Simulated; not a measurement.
SnO2

```cif
data_structure
_symmetry_space_group_name_H-M 'P 1'
_symmetry_Int_Tables_number 1
_cell_length_a 3.2159
_cell_length_b 4.2639
_cell_length_c 5.3407
_cell_angle_alpha 110.136
_cell_angle_beta 90.000
_cell_angle_gamma 90.000
_cell_volume 68.76
loop_
_atom_site_label
_atom_site_type_symbol
_atom_site_fract_x
_atom_site_fract_y
_atom_site_fract_z
_atom_site_occupancy
Sn1 Sn 0.71623 0.68782 0.27758 1
Sn2 Sn 0.28377 0.31218 0.72242 1
O1 O 0.76575 0.23537 0.44694 1
O2 O 0.23425 0.75770 0.05652 1
O3 O 0.76575 0.24230 0.94348 1
O4 O 0.23425 0.76463 0.55306 1
```

Space group P-1; a point of a scan over the structure, not its minimum; a cell that goes back to a database of computed crystals (as listed there, or changed since), not necessarily the ambient phase; not relaxed (largest force 1.4 eV/Å); computed pressure about −6 GPa in this cell; PAW files of the earlier set (soft_1).

Theory: DFT LDA+D3(BJ), scalar-relativistic, plane waves, PAW.

Core electrons are frozen (PAW), and the valence fields are smoothed inside the atomic spheres.

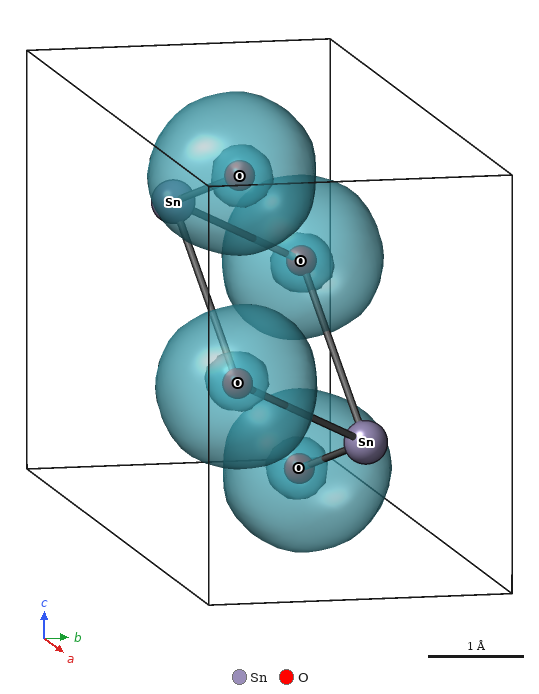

Figure 1. Isosurface of the ELF at 0.65 (cyan), seen at an oblique angle. Core shells and regions of very low density are left out. Sticks mark near contacts.

Question: What do the ELF domains correspond to?

Answer: The ELF exceeds this value in four regions wrapped around O (the valence shell of each), counted in one cell of 6 atoms. Regions shared between cells count once. Along the contacts the grid gives the following. Sn–O (2.03 Å): the ELF peaks at about 0.80 in the valence shell of O, 0.6 Å from its nucleus, and is about 0.30 at the midpoint: no shared electron pair shows on this line. Sn–O (2.08 Å): the ELF peaks at about 0.80 in the valence shell of O, 0.6 Å from its nucleus, and is about 0.30 at the midpoint: no shared electron pair shows on this line.

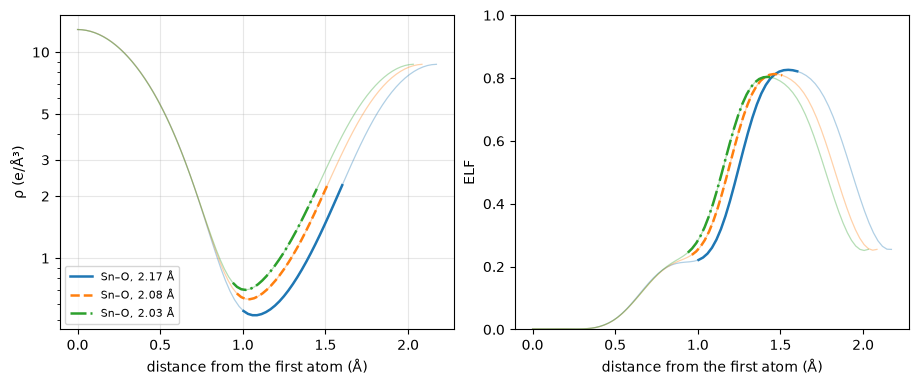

Figure 2. Valence pseudo-density and ELF along straight lines between neighbouring atoms. Thin, pale parts lie inside the atomic spheres.

Question: Compare the contacts.

Answer: Sn–O (2.17 Å): ρ at the midpoint is about 0.53 e/Å³; the ELF peaks at about 0.85 in the valence shell of O, 0.6 Å from its nucleus, and is about 0.25 at the midpoint; no shared electron pair shows on this line.
Sn–O (2.08 Å): ρ is about 0.63 e/Å³ halfway; the ELF peaks at about 0.80 in the valence shell of O, 0.6 Å from its nucleus, and is about 0.30 at the midpoint: no localised pair shows between them.
Sn–O (2.03 Å): ρ at the midpoint is about 0.7 e/Å³; the ELF peaks at about 0.80 in the valence shell of O, 0.6 Å from its nucleus, and is about 0.30 at the midpoint (no localised pair shows between them).

Question: Does the calculation give a band gap?

Answer: It is gapped, with a Kohn–Sham gap of 0.86 eV at the computed k-points (the band edges may lie off the mesh, which would make the gap smaller).

The LDA+D3(BJ) single point behind this (6 atoms in its input) took 40 s (wall time) on 2 threads of Arm Neoverse N1, with a peak memory of 0.61 GiB. The command was `dft run input.yaml --threads 2 --pin off --max-ram 4096MiB --backend cpu --events-out ev --progress --plain --runs-dir out`. The host was shared, so the time is rough. The program was a development build.
